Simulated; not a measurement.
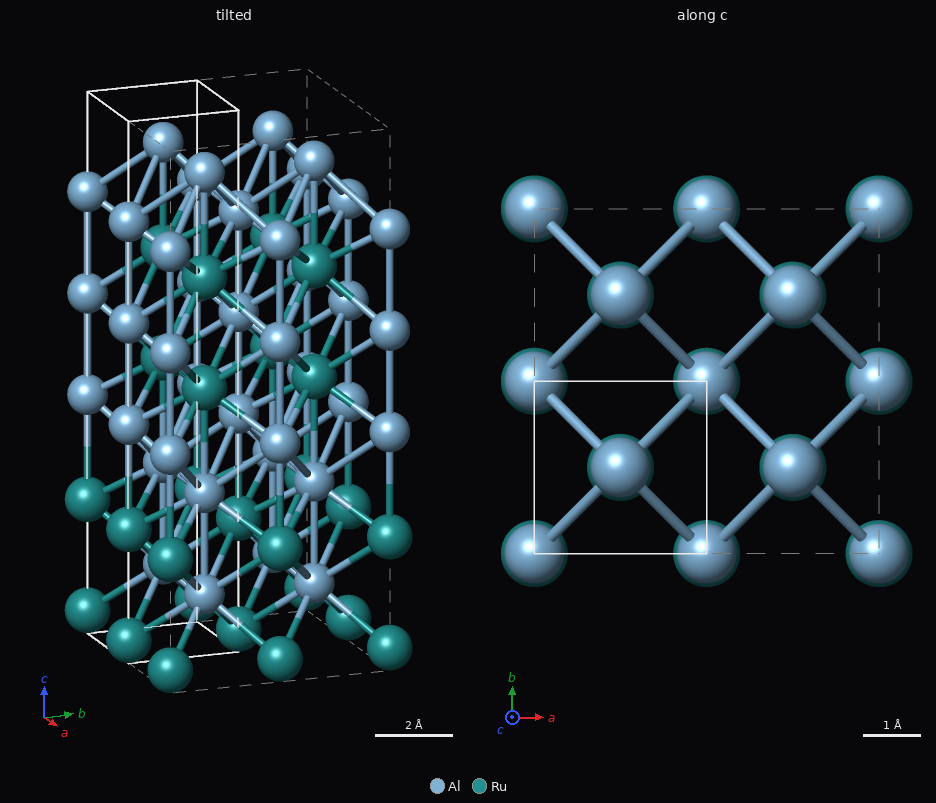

A ball-and-stick rendering, viewed slightly off an axis and along the c axis. The picture spans 2×2×1 cells, one conventional unit cell being drawn with solid lines.

Al3Ru2, space group P4mm (No. 99), a = 3.08 Å, b = 3.08 Å, c = 14.77 Å, α = 90.00°, β = 90.00°, γ = 90.00°.

Method used: DFT r2SCAN, scalar-relativistic, plane waves, PAW. It ran with 500 eV cutoff, k-points about 0.14 Å⁻¹ apart, Gaussian smearing of 0.15 eV, no spin polarisation.

Question: Classify it as metallic or gapped, with the value.

Answer: No gap: in this calculation bands cross the Fermi level.

Question: Give the pressure and its sign.

Answer: The computed pressure is -4.9 GPa (stretched: it would shrink). The stress isn't hydrostatic: its largest component is 7.8 GPa in size.

The cell started as a structure listed in the Materials Project. The crystal was then opened or pressed together across a cut. It was run through an electronic-structure code as a DFT input.

At this level of theory the run's own cell isn't at rest (stretched, at -5 GPa and forces up to 2.6 eV/Å), so its distances can differ from those at equilibrium, the more so the softer the solid.

Timing: the r2SCAN single point behind this (10 atoms in its input) took 71 s of wall time on 2 threads of Arm Neoverse V2, with a peak memory of 1 GiB. Launch command: `dft run input.yaml --threads 2 --pin off --max-ram 5120MiB --backend cpu --events-out ev --progress --plain --runs-dir out`. The host was shared with other jobs. The program was a development build.
